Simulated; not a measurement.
System: Si$_{31}$Au (cell with a defect).

Input

```
crystal:
  lattice:
    - [-5.4338342052, -5.4338342052, 5.4338342052]
    - [5.4338342052, -5.4338342052, -5.4338342052]
    - [5.4338342052, 5.4338342052, 5.4338342052]
  atoms:
    - { symbol: Au, position: [0.264120003, 0.7627596362, 0.7634618341], spin: 0.2 }
    - { symbol: Si, position: [0.0, 0.75, 0.0] }
    - { symbol: Si, position: [0.5, 0.5, 0.75] }
    - { symbol: Si, position: [0.25, 0.5, 0.0] }
    - { symbol: Si, position: [0.0, 0.5, 0.25] }
    - { symbol: Si, position: [0.75, 0.75, 0.25] }
    - { symbol: Si, position: [0.5, 0.75, 0.5] }
    - { symbol: Si, position: [0.0, 0.0, 0.75] }
    - { symbol: Si, position: [0.75, 0.25, 0.75] }
    - { symbol: Si, position: [0.5, 0.25, 0.0] }
    - { symbol: Si, position: [0.25, 0.25, 0.25] }
    - { symbol: Si, position: [0.0, 0.25, 0.5] }
    - { symbol: Si, position: [0.75, 0.5, 0.5] }
    - { symbol: Si, position: [0.75, 0.0, 0.0] }
    - { symbol: Si, position: [0.5, 0.0, 0.25] }
    - { symbol: Si, position: [0.25, 0.0, 0.5] }
    - { symbol: Si, position: [0.2462084551, 0.750692079, 0.495572989], spin: 0.2 }
    - { symbol: Si, position: [-0.0126312145, 0.7364522267, 0.7321371603], spin: 0.2 }
    - { symbol: Si, position: [0.5, 0.5, 0.5] }
    - { symbol: Si, position: [0.255100627, 0.5063734649, 0.7539498371], spin: 0.2 }
    - { symbol: Si, position: [0.0, 0.5, 0.0] }
    - { symbol: Si, position: [0.75, 0.75, 0.0] }
    - { symbol: Si, position: [0.5, 0.75, 0.25] }
    - { symbol: Si, position: [0.0, 0.0, 0.5] }
    - { symbol: Si, position: [0.75, 0.25, 0.5] }
    - { symbol: Si, position: [0.5, 0.25, 0.75] }
    - { symbol: Si, position: [0.25, 0.25, 0.0] }
    - { symbol: Si, position: [0.0, 0.25, 0.25] }
    - { symbol: Si, position: [0.75, 0.5, 0.25] }
    - { symbol: Si, position: [0.75, 0.0, 0.75] }
    - { symbol: Si, position: [0.5059089763, 0.0191557684, 0.0184636277], spin: 0.2 }
    - { symbol: Si, position: [0.25, 0.0, 0.25] }
  host:
    lattice:
      - [0.0, 2.7169171026, 2.7169171026]
      - [2.7169171026, 0.0, 2.7169171026]
      - [2.7169171026, 2.7169171026, 0.0]
    atoms:
      - { symbol: Si, position: [0.75, 0.75, 0.75] }
      - { symbol: Si, position: [0.5, 0.5, 0.5] }
basis:
  ecutwfc: 420
  xc_grid: 2
kpoints:
  mp_grid: { grid: [3, 3, 3], shift: [0.0, 0.0, 0.0] }
hamiltonian:
  xc: pbesol
scf:
  occupations: { method: gaussian, width: 0.02 }
output:
  forces: true
  stress: false
  eigenvalues: true
  populations: true
  charged_corrections:
    defect_position: [0.25, 0.75, 0.75]
    epsilon: [[13.2922, 0.0, 0.0], [0.0, 13.2922, 0.0], [0.0, 0.0, 13.2922]]
  write_density: true
  write_potential: true
  elf: true
  volumetric_format: npy
magnetization:
  spin_polarized: true
relax:
  adjacent_minimum: "off"
  f_tol: 0.025
  max_steps: 45
```

Launched as:

```sh
dft run input.yaml --threads 4 --pin off --max-ram 8192MiB --backend cpu --events-out ev --progress --plain --runs-dir out
```

The fields are those of the relaxed geometry.

The program warned that a starting moment wasn't kept; spin-polarised, but the moments vanished.

Level of theory: DFT PBEsol, scalar-relativistic, plane waves, PAW.

> What can the converged valence pseudo-density and electron localisation function tell about the bonding?

Si–Si (2.32 Å): the density is about 0.58 e/Å³ at the midpoint; the ELF peaks at about 0.95 between the atoms.
Si–Au (2.40 Å): ρ at the midpoint is about 0.63 e/Å³; the ELF peaks at about 0.80 in the valence shell of Si, 0.8 Å from its nucleus, and is about 0.50 at the midpoint.
Si–Si (2.35 Å): ρ at the midpoint is about 0.56 e/Å³; the ELF peaks at about 0.95 between the atoms.

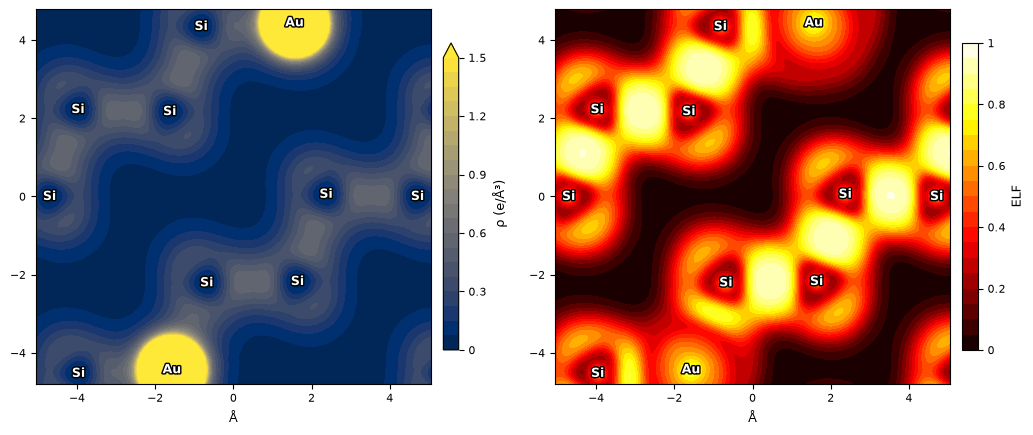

Computed valence pseudo-density and electron localisation function on the (11̄0) plane of the calculation cell, in this order. 

In a PAW calculation such maps are meaningful between the atoms, not at the nuclei.

Run time: the PBEsol relaxation behind this (32 atoms in its input) needed 16 min (wall time) on 4 threads of Intel Xeon at 2.1 GHz (Emerald Rapids), with a peak memory of 2.6 GiB. The machine was shared with other jobs. The program was a development build.
